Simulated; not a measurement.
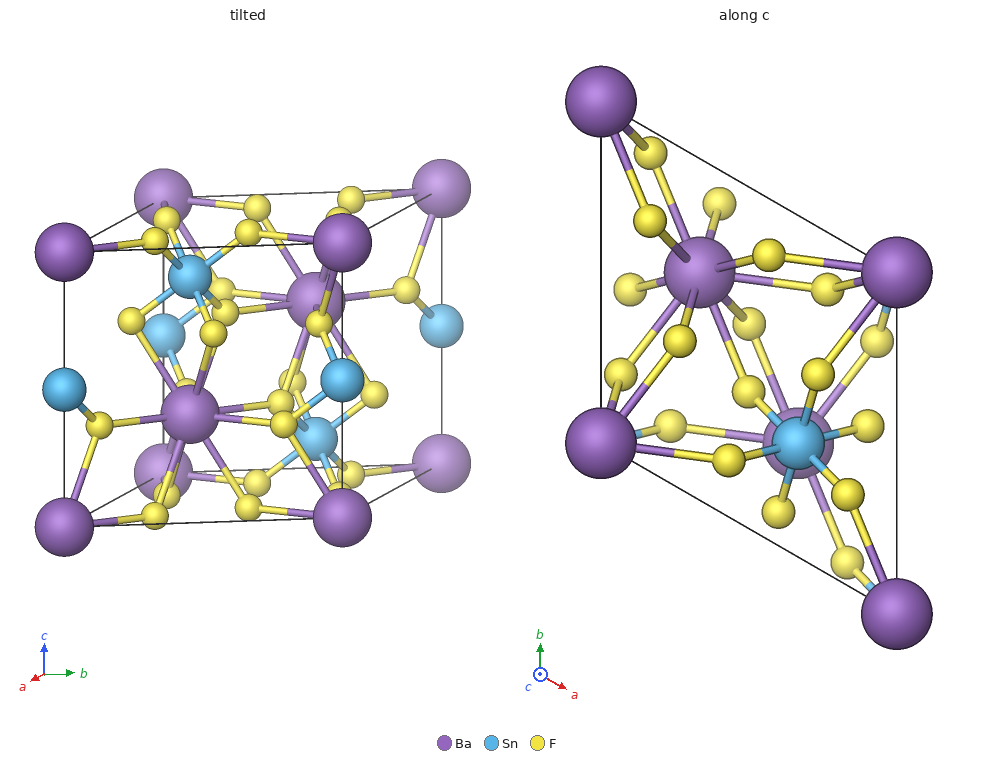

Ball-and-stick drawing of the structure, looking slightly off an axis and along the c axis. The conventional unit cell is drawn as a box.

BaSnF₆, space group R-3 (No. 148), a = 7.407 Å, b = 7.407 Å, c = 7.383 Å, α = 90.00°, β = 90.00°, γ = 120.00°. Provenance: a structure listed in the Materials Project. Earlier steps of the study, as a rule a relaxation of our own, may have changed the cell and positions, so they can lie some per cent off the listed ones. The program was used for an electronic-structure calculation on it.

This one geometry was computed with an electronic-structure code (DFT, plane waves, PAW) at five levels of theory: PBE with spin-orbit coupling, PBE, HSE06, r2SCAN and PBE0. It was relaxed beforehand with r2SCAN.

Q: Which level gives the highest pressure at this volume, and what does that say about its equilibrium volume?

A: Highest: PBE with spin-orbit coupling (4.6 GPa) and PBE (4.6 GPa), which points to the largest equilibrium volume. Lowest, with the smallest volume: r2SCAN (0.0 GPa). Levels within 0.5 GPa of each other can't be told apart.

Q: How does the band gap change with the level of theory?

A: PBE: a gap of 5.54 eV, direct; PBE with spin-orbit coupling: a gap of 5.55 eV, direct; r2SCAN: a gap of 6.38 eV, direct; HSE06: a gap of 7.84 eV, indirect, though the smallest direct gap is only 8 meV larger; PBE0: a gap of 8.61 eV, indirect, though the smallest direct gap is only 10 meV larger.

Q: Collect the results in a table.

A:
| level | cutoff (eV) | k-mesh of the run's cell | gap (eV) | pressure (GPa) |
| --- | --- | --- | --- | --- |
| PBE with spin-orbit coupling | 420 | 6×6×6 | 5.55 | 4.6 |
| PBE | 420 | 6×6×6 | 5.54 | 4.6 |
| HSE06 | 420 | 4×4×4 | 7.84 | 0.6 |
| r2SCAN | 500 | 6×6×6 | 6.38 | 0.0 |
| PBE0 | 420 | 4×4×4 | 8.61 | 0.5 |

Gaps are taken on the k-mesh, the band path or extra points of each run.

Time and hardware: 5 timed runs behind this (inputs of 8 atoms) took 4.6 to 79 s of wall time each (median 31 s), on 4 threads of Arm Neoverse V2. For example: PBE band structure, 4.6 s; r2SCAN single point, 7.1 s; HSE06 single point, 75 s; PBE0 single point, 79 s. Launch command: `dft run input.yaml --threads 4 --pin off --max-ram 5529MiB --backend cpu --events-out ev --progress --plain --runs-dir out`. Each time covers all that its run computed. The hosts were shared, so the times are rough. The program was a development build.
